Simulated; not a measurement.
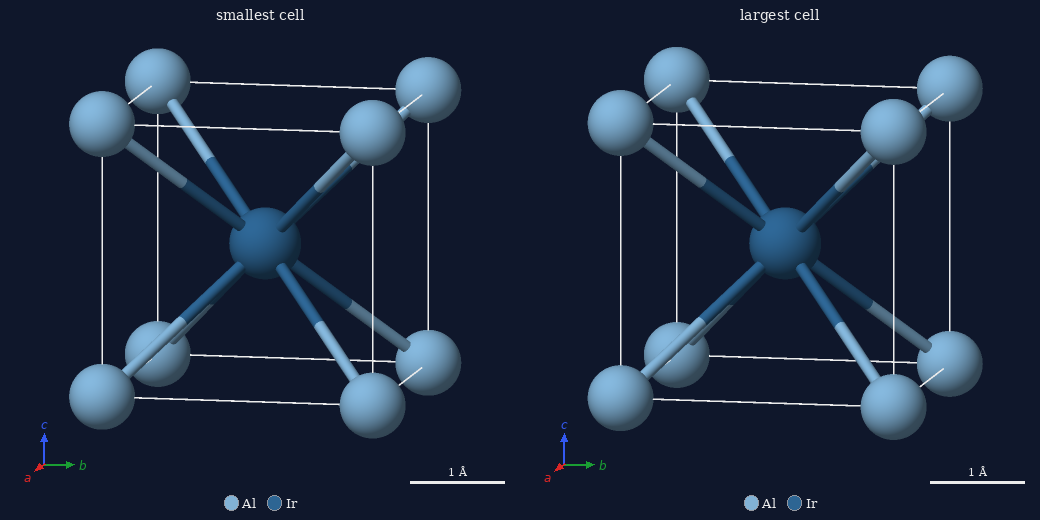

AlIr, caesium chloride (CsCl, B2) type, space group Pm-3m (No. 221), relaxed (cell and atoms, zero pressure) with four choices of dispersion term on top of PBEsol; the smallest and the largest of the relaxed conventional cells are drawn to one scale (sticks follow a distance rule). The start was a structure listed in the Materials Project. It needn't be the stable form of this composition.

Alike in all runs: unnamed code; functional PBEsol; potentials built-in PAW; cutoff 420 eV; k mesh 9 × 9 × 9 on the run's cell of 2 atoms; occupations fermi-dirac, width 0.05 eV; no spin polarisation; no spin-orbit coupling. All runs are metallic.

```tsv
level	volume (Å³/atom)	a (Å)
none	13.35	2.989
D3(BJ)	12.99	2.962
D3(BJ)-ATM	?	?
D4	13.12	2.971
```

Question: What does D3(BJ)-ATM give?

Answer: Volume 13.07 Å³/atom; a 2.968 Å. That is between D3(BJ) and D4 in volume.

Question: Order the levels by the relaxed volume, smallest first.

Answer: D3(BJ) (12.99 Å³/atom), D3(BJ)-ATM (13.07 Å³/atom), D4 (13.12 Å³/atom), none (13.35 Å³/atom). Rows within a few tenths of a per cent can't be told apart.

Caveat: the plane-wave basis is chosen anew once the cell has moved, so the energies of steps on either side of that aren't comparable; pairwise dispersion terms can overbind metals strongly; spin-orbit coupling is left out, which matters for Ir, if less for volumes and forces than for levels.

Time and hardware: 4 timed runs behind this (inputs of 2 atoms) needed 2.3 to 3.4 s of wall time each, on 2 threads of Arm Neoverse V2. Of these: PBEsol cell relaxation, 2.3 s; PBEsol+D3(BJ) cell relaxation, 2.6 s; PBEsol+D4 cell relaxation, 3.4 s. Each time covers all that its run computed. The hosts were shared, and the program was a development build.
